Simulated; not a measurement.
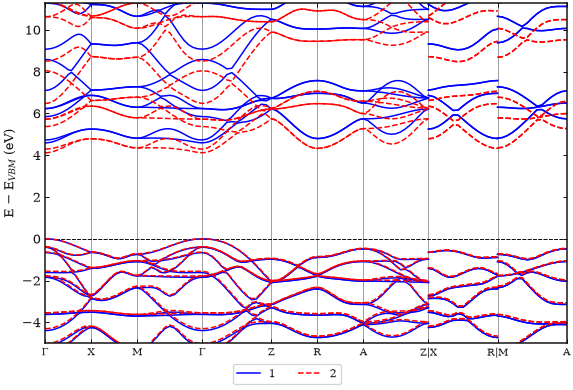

Band structures of rutile-type HfO₂, space group P4_2/mnm, 6 atoms in the cell (a = 4.814 Å, c = 3.205 Å (tetragonal axes)), by two methods on the same cell. Each is counted from its own valence-band top.

Which curve is which? The methods: revPBE, r2SCAN.

1 is r2SCAN; 2 is revPBE. r2SCAN gives a gap of 4.59 eV along the path and revPBE gives a gap of 4.12 eV along the path.

Settings. r2SCAN: built-in PAW, no spin polarisation, no spin-orbit coupling, 6×6×8 k mesh, 500 eV cutoff, Fermi-Dirac smearing of 0.05 eV. revPBE: built-in PAW, no spin polarisation, no spin-orbit coupling, 6×6×8 k mesh, 420 eV cutoff, Fermi-Dirac smearing of 0.05 eV.

The cell is at 4 GPa in r2SCAN and 12 GPa in revPBE. Spin-orbit coupling is left out, which matters for Hf. The PAW data sets were made with another functional. LDA, GGA and most meta-GGA functionals understate gaps. The usual form of HfO2 is monoclinic.

Wall time of the runs with 6 atoms in the input: revPBE band structure, 22 s on 2 threads of Intel Xeon at 2.7 GHz; r2SCAN band structure, 26 s on one thread of Intel Xeon at 2.3 GHz. This isn't a like-for-like benchmark. The hosts were shared, so the times are rough. The program was a development build.
